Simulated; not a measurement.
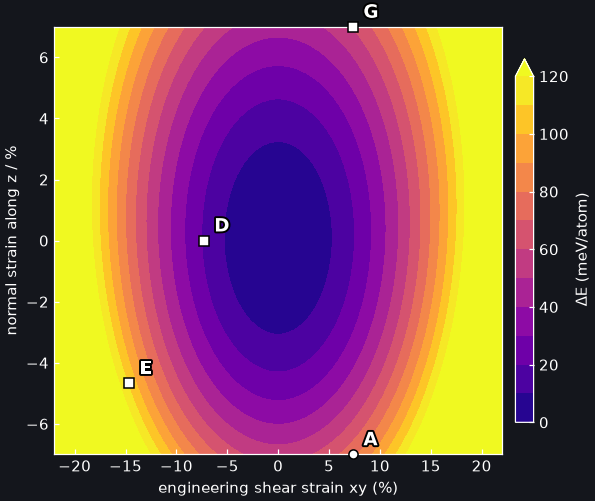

In2O3 (R-3c, No. 167; 10 atoms in the cell). The energy is mapped over two homogeneous strains (x along [1 0 0], y along [1 2 0], z along [0 0 1] of the conventional cell). First axis: engineering shear strain xy. Second axis: normal strain along z. Nothing is relaxed (fractional coordinates fixed). The scan uses a 7 × 7 grid; 28 points were computed and 21 follow by symmetry. Points are written as (first, second). Energies are in meV/atom, from the lowest grid point. All numbers below come from an electronic-structure code, DFT PBEsol, scalar-relativistic, plane waves, PAW. Settings: cutoff 520 eV, k-mesh 6×6×6, gaussian smearing 0.05 eV, no spin polarisation.

In the figure: filled contours, one colour for all values above the top of the scale, lettered points. Between grid points the surface is interpolated.

> Rank the lettered points by energy, lowest first.

D (19 meV/atom), G (60 meV/atom), A (77 meV/atom), E (108 meV/atom).

The run behind this (10 atoms in its input) took 8.2 min on 2 threads of Intel Xeon Platinum 8375C (Ice Lake). The host was shared, so the time is rough. The program was a development build.
